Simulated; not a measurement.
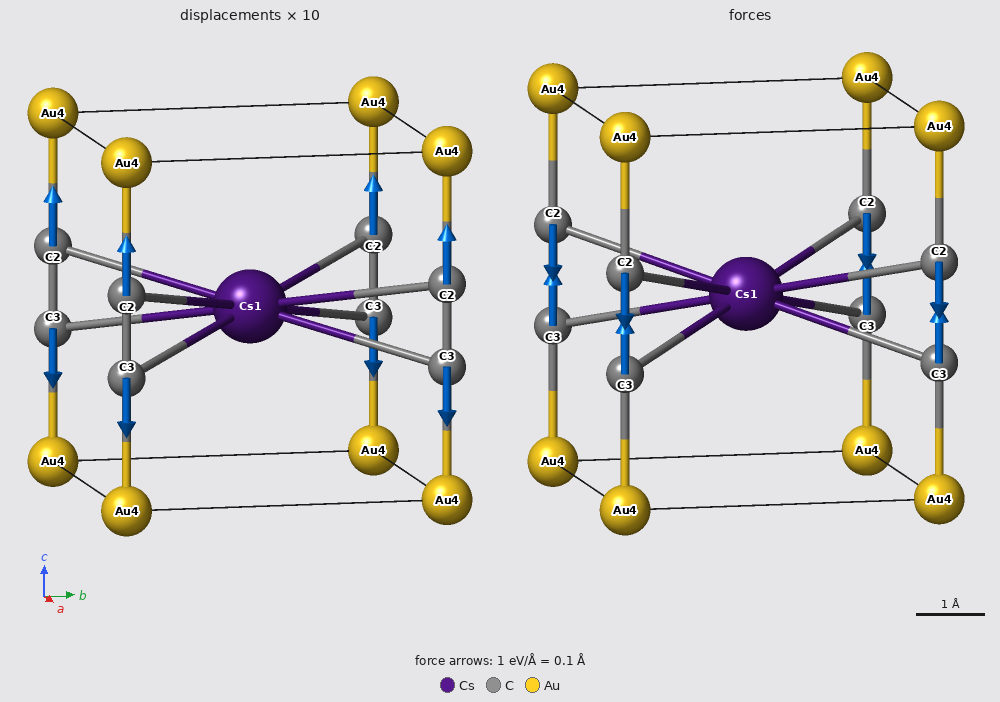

Left: a symmetric starting cell of CsAuC$_{2}$, with blue arrows for the displacements applied to it (without the part that the change of the cell carries along). Right: the displaced structure with the computed forces. Besides, the cell is strained by +7.0 % along c and −2.0 % across it (volume +2.8 %). The picture is a ball-and-stick view of the cell of the calculation, seen slightly off an axis.

Level of theory: DFT LDA, scalar-relativistic, plane waves, PAW. (plane-wave cutoff 420 eV; k-point mesh 6 × 6 × 6; occupations gaussian; smearing width 0.02 eV; no spin polarisation)

### Describe the distortion and the response.

The C atoms are displaced by 0.09 Å relative to the cell: C2 0.09 Å along +c. No relaxation follows. The starting cell wasn't computed here and needn't be at equilibrium, so pressure and forces aren't due to the change alone. The pressure is −11.0 GPa (not all of it need come from the change, since the unchanged cell can be under pressure at this level too). The principal stresses (compression positive) are −31.0 GPa along c and −1.0 GPa across it. The largest forces, 8.6 eV/Å, act on C2 and C3; on C2 it points along −c. The forces point straight back along the displacements (cosine −1.00). Among the bonded contacts that change: C–C 1.247 → 1.516 Å, Au–C 1.998 → 2.048 Å, C–Cs 3.513 → 3.472 Å. The space group stays P4/mmm (No. 123).

Cost: the LDA single point behind this (4 atoms in its input) took 13 s on one thread (processor not recorded). Launch command: `dft run input.yaml --threads 1 --pin off --max-ram 1331MiB --backend cpu --events-out ev --progress --plain --runs-dir out`. The program was a development build.
